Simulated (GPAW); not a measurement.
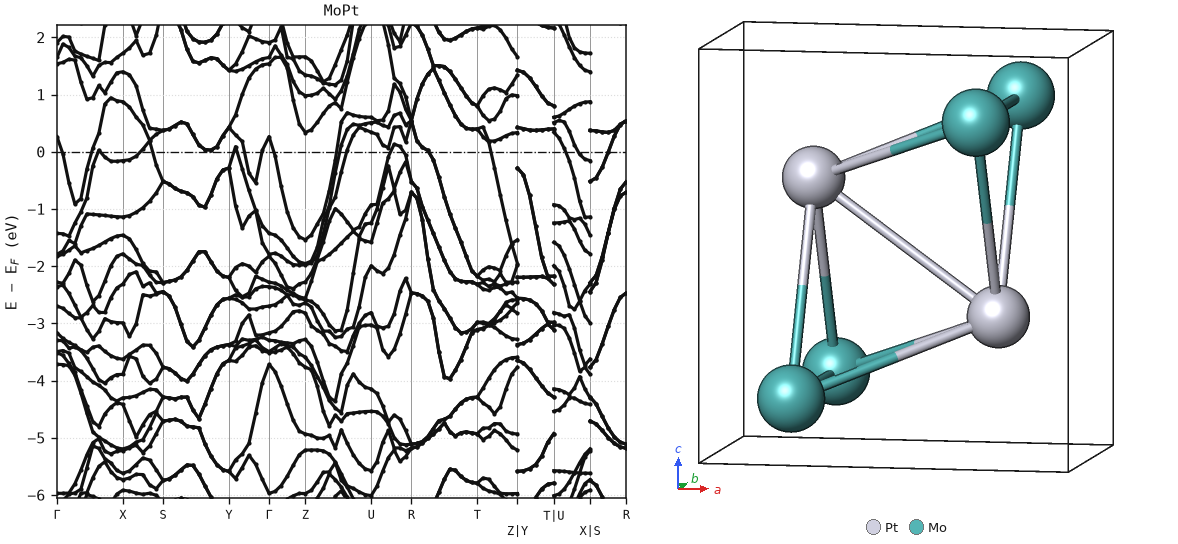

Write a caption that states what the plot shows.

Band structure of MoPt, space group Pmma (No. 51), 4 atoms in the cell (a = 4.48 Å, b = 2.73 Å, c = 4.96 Å, α = 90.00°, β = 90.00°, γ = 90.00°), beside the structure. Computed with GPAW 26.7.0: PBEsol, PAW data sets generated in the run's folder for this functional, no spin polarisation, no spin-orbit coupling, 4×6×4 k mesh, 600 eV cutoff, Fermi-Dirac smearing of 0.05 eV. Energies are counted from the Fermi level.

A metal: bands cross the Fermi level along this path. At Y the nearest levels lie 0.28 eV below and 0.42 eV above the Fermi level.

The k mesh is coarse (spacing up to 0.38 Å⁻¹), so the values aren't converged. Spin-orbit coupling is left out, which matters for Pt. The cell is at −6 GPa in this functional. The cell comes from a database of computed structures, and whether it is the stable form of this composition wasn't checked. Bands are joined in order of energy, so crossings between the computed points show as kinks or gaps. In reduced coordinates of the cell that was run, X is (0, −0.5, 0), S is (−0.5, −0.5, 0), Y is (−0.5, 0, 0), Z is (0, 0, −0.5), U is (0, −0.5, −0.5), R is (−0.5, −0.5, −0.5) and T is (−0.5, 0, −0.5).

Time and hardware: the PBEsol band structure behind this (4 atoms in its input) took 3.6 min of wall time on one thread of Arm Neoverse V2. The host was shared, so the time is rough.
